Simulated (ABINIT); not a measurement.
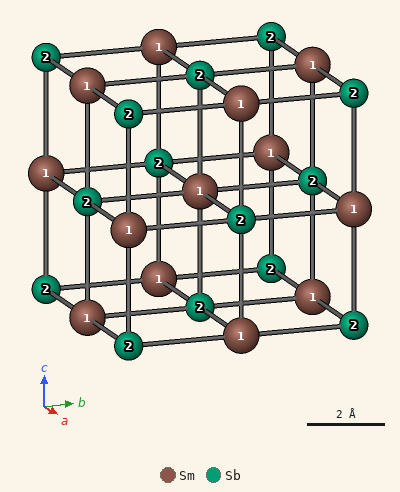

Figure 1. The input geometry (ball-and-stick view of the cell 4 times as large as that of the calculation, set on its symmetry axes, seen slightly off an axis; atoms are numbered from 1 in the order of the input). An atom can appear more than once, as a periodic image.

Run report: SmSb, phonons q calculation (part 1 of 3)

System: SmSb (Fm-3m, 2 atoms in the cell).
Method: Kohn-Sham DFT of a periodic cell, PBEsol, JTH PAW PBE v2.0 (ABINIT 10.8.3).

The structure derives from an entry of the Crystallography Open Database. The run did not end well.

## Input
```
# Datasets
ndtset 2

# Pseudopotentials
pp_dirpath "./"
pseudos "Sm.GGA_PBE-JTH.xml, Sb.GGA_PBE-JTH.xml"

# Structure
acell 3*1.0
rprim
     0.0000000000     5.9224016746     5.9224016746
     5.9224016746     0.0000000000     5.9224016746
     5.9224016746     5.9224016746     0.0000000000
ntypat 2
znucl 62 51
natom 2
typat 1 2
xred
            1/2            1/2            1/2
            0.0            0.0            0.0

# Plane-wave basis
ecut 15.0
pawecutdg 30.0
pawxcdev 0

# k points
ngkpt 4 4 4
nshiftk 4
shiftk
     0.5000000000     0.5000000000     0.5000000000
     0.5000000000     0.0000000000     0.0000000000
     0.0000000000     0.5000000000     0.0000000000
     0.0000000000     0.0000000000     0.5000000000

# Exchange and correlation
ixc -116133

# Bands and occupations
nband 28
occopt 3
tsmear 0.05 eV

# Spin
nsppol 2
spinat
     0.0000000000     0.0000000000     5.0000000000
     0.0000000000     0.0000000000     0.0000000000

# SCF cycle
nstep 80

# Output
prteig 0
prtebands 0
prtwf 0
prtden 0
prtpot 0

# Dataset 1: ground state
kptopt1 1
tolvrs1 1.0e-11
prtwf1 1
tolwfr1 1.0e-14
nbdbuf1 4
nline1 6

# Dataset 2: atomic displacements at q = 0.5 0.0 0.5
rfphon2 1
rfatpol2 1 2
rfdir2 1 1 1
getwfk2 1
kptopt2 3
nqpt2 1
qpt2 1/2 0.0 1/2
tolvrs2 1.0e-9
```

Run as:
```bash
abinit run.abi > log 2>&1
```

## The program's output
```
.Version 10.8.3 of ABINIT
 DATASET    1 : space group Fm -3 m (#225); Bravais cF (face-center cubic)
================================================================================
 Values of the parameters that define the memory need for DATASET  1.
     intxc =       0    ionmov =       0      iscf =      17    lmnmax =      32
     lnmax =       8     mgfft =      30  mpssoang =       4    mqgrid =    3001
     natom =       2  nloc_mem =       2    nspden =       2   nspinor =       1
    nsppol =       2      nsym =      48    n1xccc =       1    ntypat =       2
    occopt =       3   xclevel =       2
       mpw =        1173          nfft =       27000          nkpt =          10
 PAW method is used; the additional fine FFT grid is defined by:
   mgfftf=        45    nfftf =     91125
================================================================================
================================================================================

 DATASET    2 : space group Fm -3 m (#225); Bravais cF (face-center cubic)
================================================================================
 Values of the parameters that define the memory need for DATASET  2 (RF).
     intxc =       0      iscf =       7    lmnmax =      32     lnmax =       8
     mgfft =      32  mpssoang =       4    mqgrid =    3001     natom =       2
  nloc_mem =       2    nspden =       2   nspinor =       1    nsppol =       2
      nsym =      48    n1xccc =       1    ntypat =       2    occopt =       3
   xclevel =       2
      nfft =       32768          nkpt =         256
================================================================================
================================================================================

--------------------------------------------------------------------------------
------------- Echo of variables that govern the present computation ------------
--------------------------------------------------------------------------------
 -outvars: echo values of preprocessed input variables --------
            acell      1.0000000000E+00  1.0000000000E+00  1.0000000000E+00 Bohr
              amu      1.50360000E+02  1.21753000E+02
             ecut      1.50000000E+01 Hartree
           getwfk1          0
           getwfk2          1
             iscf1         17
             iscf2          7
              ixc     -116133
           jdtset        1    2
                       outvar_i_n : Printing only first  50 k-points.
           kptopt1          1
           kptopt2          3
         kptrlatt        4   -4    4     -4    4    4     -4   -4    4
          kptrlen      4.73792134E+01
            natom           2
            nband1         28
            nband2         28
           nbdbuf1          4
           nbdbuf2          2
           ndtset           2
            ngfft1         30      30      30
            ngfft2         32      32      32
          ngfftdg          45      45      45
             nkpt1         10
             nkpt2        256
            nline1          6
            nline2          4
             nqpt1          0
             nqpt2          1
           nspden           2
           nsppol           2
            nstep          80
             nsym          48
           ntypat           2
                       prtocc : prtvol=0, do not print more k-points.
                       1.000000  1.000000  1.000000  1.000000  1.000000  1.000000
                       1.000000  1.000000  1.000000  1.000000  1.000000  1.000000
                       1.000000  1.000000  1.000000  1.000000  0.000000  0.000000
                       0.000000  0.000000  0.000000  0.000000  0.000000  0.000000
                       0.000000  0.000000  0.000000  0.000000
                       1.000000  1.000000  1.000000  1.000000  1.000000  1.000000
                       1.000000  1.000000  1.000000  1.000000  1.000000  1.000000
                       1.000000  1.000000  1.000000  1.000000  0.000000  0.000000
                       0.000000  0.000000  0.000000  0.000000  0.000000  0.000000
                       0.000000  0.000000  0.000000  0.000000
                       1.000000  1.000000  1.000000  1.000000  1.000000  1.000000
                       1.000000  1.000000  1.000000  1.000000  1.000000  1.000000
                       1.000000  1.000000  1.000000  1.000000  0.000000  0.000000
                       0.000000  0.000000  0.000000  0.000000  0.000000  0.000000
                       0.000000  0.000000  0.000000  0.000000
                       1.000000  1.000000  1.000000  1.000000  1.000000  1.000000
                       1.000000  1.000000  1.000000  1.000000  1.000000  1.000000
                       1.000000  1.000000  1.000000  1.000000  0.000000  0.000000
                       0.000000  0.000000  0.000000  0.000000  0.000000  0.000000
                       0.000000  0.000000  0.000000  0.000000
                       1.000000  1.000000  1.000000  1.000000  1.000000  1.000000
                       1.000000  1.000000  1.000000  1.000000  1.000000  1.000000
                       1.000000  1.000000  1.000000  1.000000  0.000000  0.000000
                       0.000000  0.000000  0.000000  0.000000  0.000000  0.000000
                       0.000000  0.000000  0.000000  0.000000
                       1.000000  1.000000  1.000000  1.000000  1.000000  1.000000
                       1.000000  1.000000  1.000000  1.000000  1.000000  1.000000
                       1.000000  1.000000  1.000000  1.000000  0.000000  0.000000
                       0.000000  0.000000  0.000000  0.000000  0.000000  0.000000
                       0.000000  0.000000  0.000000  0.000000
                       1.000000  1.000000  1.000000  1.000000  1.000000  1.000000
                       1.000000  1.000000  1.000000  1.000000  1.000000  1.000000
                       1.000000  1.000000  1.000000  1.000000  0.000000  0.000000
                       0.000000  0.000000  0.000000  0.000000  0.000000  0.000000
                       0.000000  0.000000  0.000000  0.000000
                       1.000000  1.000000  1.000000  1.000000  1.000000  1.000000
                       1.000000  1.000000  1.000000  1.000000  1.000000  1.000000
                       1.000000  1.000000  1.000000  1.000000  0.000000  0.000000
                       0.000000  0.000000  0.000000  0.000000  0.000000  0.000000
                       0.000000  0.000000  0.000000  0.000000
                       1.000000  1.000000  1.000000  1.000000  1.000000  1.000000
                       1.000000  1.000000  1.000000  1.000000  1.000000  1.000000
                       1.000000  1.000000  1.000000  1.000000  0.000000  0.000000
                       0.000000  0.000000  0.000000  0.000000  0.000000  0.000000
                       0.000000  0.000000  0.000000  0.000000
                       1.000000  1.000000  1.000000  1.000000  1.000000  1.000000
                       1.000000  1.000000  1.000000  1.000000  1.000000  1.000000
                       1.000000  1.000000  1.000000  1.000000  0.000000  0.000000
                       0.000000  0.000000  0.000000  0.000000  0.000000  0.000000
                       0.000000  0.000000  0.000000  0.000000
                       1.000000  1.000000  1.000000  1.000000  1.000000  1.000000
                       1.000000  1.000000  1.000000  1.000000  1.000000  1.000000
                       1.000000  1.000000  1.000000  1.000000  0.000000  0.000000
                       0.000000  0.000000  0.000000  0.000000  0.000000  0.000000
                       0.000000  0.000000  0.000000  0.000000
                       1.000000  1.000000  1.000000  1.000000  1.000000  1.000000
                       1.000000  1.000000  1.000000  1.000000  1.000000  1.000000
                       1.000000  1.000000  1.000000  1.000000  0.000000  0.000000
                       0.000000  0.000000  0.000000  0.000000  0.000000  0.000000
                       0.000000  0.000000  0.000000  0.000000
                       1.000000  1.000000  1.000000  1.000000  1.000000  1.000000
                       1.000000  1.000000  1.000000  1.000000  1.000000  1.000000
                       1.000000  1.000000  1.000000  1.000000  0.000000  0.000000
                       0.000000  0.000000  0.000000  0.000000  0.000000  0.000000
                       0.000000  0.000000  0.000000  0.000000
                       1.000000  1.000000  1.000000  1.000000  1.000000  1.000000
                       1.000000  1.000000  1.000000  1.000000  1.000000  1.000000
                       1.000000  1.000000  1.000000  1.000000  0.000000  0.000000
                       0.000000  0.000000  0.000000  0.000000  0.000000  0.000000
                       0.000000  0.000000  0.000000  0.000000
                       1.000000  1.000000  1.000000  1.000000  1.000000  1.000000
                       1.000000  1.000000  1.000000  1.000000  1.000000  1.000000
                       1.000000  1.000000  1.000000  1.000000  0.000000  0.000000
                       0.000000  0.000000  0.000000  0.000000  0.000000  0.000000
                       0.000000  0.000000  0.000000  0.000000
                       1.000000  1.000000  1.000000  1.000000  1.000000  1.000000
                       1.000000  1.000000  1.000000  1.000000  1.000000  1.000000
                       1.000000  1.000000  1.000000  1.000000  0.000000  0.000000
                       0.000000  0.000000  0.000000  0.000000  0.000000  0.000000
                       0.000000  0.000000  0.000000  0.000000
                       1.000000  1.000000  1.000000  1.000000  1.000000  1.000000
                       1.000000  1.000000  1.000000  1.000000  1.000000  1.000000
                       1.000000  1.000000  1.000000  1.000000  0.000000  0.000000
                       0.000000  0.000000  0.000000  0.000000  0.000000  0.000000
                       0.000000  0.000000  0.000000  0.000000
                       1.000000  1.000000  1.000000  1.000000  1.000000  1.000000
                       1.000000  1.000000  1.000000  1.000000  1.000000  1.000000
                       1.000000  1.000000  1.000000  1.000000  0.000000  0.000000
                       0.000000  0.000000  0.000000  0.000000  0.000000  0.000000
                       0.000000  0.000000  0.000000  0.000000
                       1.000000  1.000000  1.000000  1.000000  1.000000  1.000000
                       1.000000  1.000000  1.000000  1.000000  1.000000  1.000000
                       1.000000  1.000000  1.000000  1.000000  0.000000  0.000000
                       0.000000  0.000000  0.000000  0.000000  0.000000  0.000000
                       0.000000  0.000000  0.000000  0.000000
                       1.000000  1.000000  1.000000  1.000000  1.000000  1.000000
                       1.000000  1.000000  1.000000  1.000000  1.000000  1.000000
                       1.000000  1.000000  1.000000  1.000000  0.000000  0.000000
                       0.000000  0.000000  0.000000  0.000000  0.000000  0.000000
                       0.000000  0.000000  0.000000  0.000000
                       1.000000  1.000000  1.000000  1.000000  1.000000  1.000000
                       1.000000  1.000000  1.000000  1.000000  1.000000  1.000000
                       1.000000  1.000000  1.000000  1.000000  0.000000  0.000000
                       0.000000  0.000000  0.000000  0.000000  0.000000  0.000000
                       0.000000  0.000000  0.000000  0.000000
                       1.000000  1.000000  1.000000  1.000000  1.000000  1.000000
                       1.000000  1.000000  1.000000  1.000000  1.000000  1.000000
                       1.000000  1.000000  1.000000  1.000000  0.000000  0.000000
                       0.000000  0.000000  0.000000  0.000000  0.000000  0.000000
                       0.000000  0.000000  0.000000  0.000000
                       1.000000  1.000000  1.000000  1.000000  1.000000  1.000000
                       1.000000  1.000000  1.000000  1.000000  1.000000  1.000000
                       1.000000  1.000000  1.000000  1.000000  0.000000  0.000000
                       0.000000  0.000000  0.000000  0.000000  0.000000  0.000000
                       0.000000  0.000000  0.000000  0.000000
                       1.000000  1.000000  1.000000  1.000000  1.000000  1.000000
                       1.000000  1.000000  1.000000  1.000000  1.000000  1.000000
                       1.000000  1.000000  1.000000  1.000000  0.000000  0.000000
                       0.000000  0.000000  0.000000  0.000000  0.000000  0.000000
                       0.000000  0.000000  0.000000  0.000000
                       1.000000  1.000000  1.000000  1.000000  1.000000  1.000000
                       1.000000  1.000000  1.000000  1.000000  1.000000  1.000000
                       1.000000  1.000000  1.000000  1.000000  0.000000  0.000000
                       0.000000  0.000000  0.000000  0.000000  0.000000  0.000000
                       0.000000  0.000000  0.000000  0.000000
                       1.000000  1.000000  1.000000  1.000000  1.000000  1.000000
                       1.000000  1.000000  1.000000  1.000000  1.000000  1.000000
                       1.000000  1.000000  1.000000  1.000000  0.000000  0.000000
                       0.000000  0.000000  0.000000  0.000000  0.000000  0.000000
                       0.000000  0.000000  0.000000  0.000000
                       1.000000  1.000000  1.000000  1.000000  1.000000  1.000000
                       1.000000  1.000000  1.000000  1.000000  1.000000  1.000000
                       1.000000  1.000000  1.000000  1.000000  0.000000  0.000000
                       0.000000  0.000000  0.000000  0.000000  0.000000  0.000000
                       0.000000  0.000000  0.000000  0.000000
                       1.000000  1.000000  1.000000  1.000000  1.000000  1.000000
                       1.000000  1.000000  1.000000  1.000000  1.000000  1.000000
                       1.000000  1.000000  1.000000  1.000000  0.000000  0.000000
                       0.000000  0.000000  0.000000  0.000000  0.000000  0.000000
                       0.000000  0.000000  0.000000  0.000000
                       1.000000  1.000000  1.000000  1.000000  1.000000  1.000000
                       1.000000  1.000000  1.000000  1.000000  1.000000  1.000000
                       1.000000  1.000000  1.000000  1.000000  0.000000  0.000000
                       0.000000  0.000000  0.000000  0.000000  0.000000  0.000000
                       0.000000  0.000000  0.000000  0.000000
                       1.000000  1.000000  1.000000  1.000000  1.000000  1.000000
                       1.000000  1.000000  1.000000  1.000000  1.000000  1.000000
                       1.000000  1.000000  1.000000  1.000000  0.000000  0.000000
                       0.000000  0.000000  0.000000  0.000000  0.000000  0.000000
                       0.000000  0.000000  0.000000  0.000000
                       1.000000  1.000000  1.000000  1.000000  1.000000  1.000000
                       1.000000  1.000000  1.000000  1.000000  1.000000  1.000000
                       1.000000  1.000000  1.000000  1.000000  0.000000  0.000000
```

The ABINIT run behind this was stopped at its time limit after 41 min of wall time on one thread of Intel Xeon 6975P-C (Granite Rapids). The host was shared with other jobs, which can slow a run.
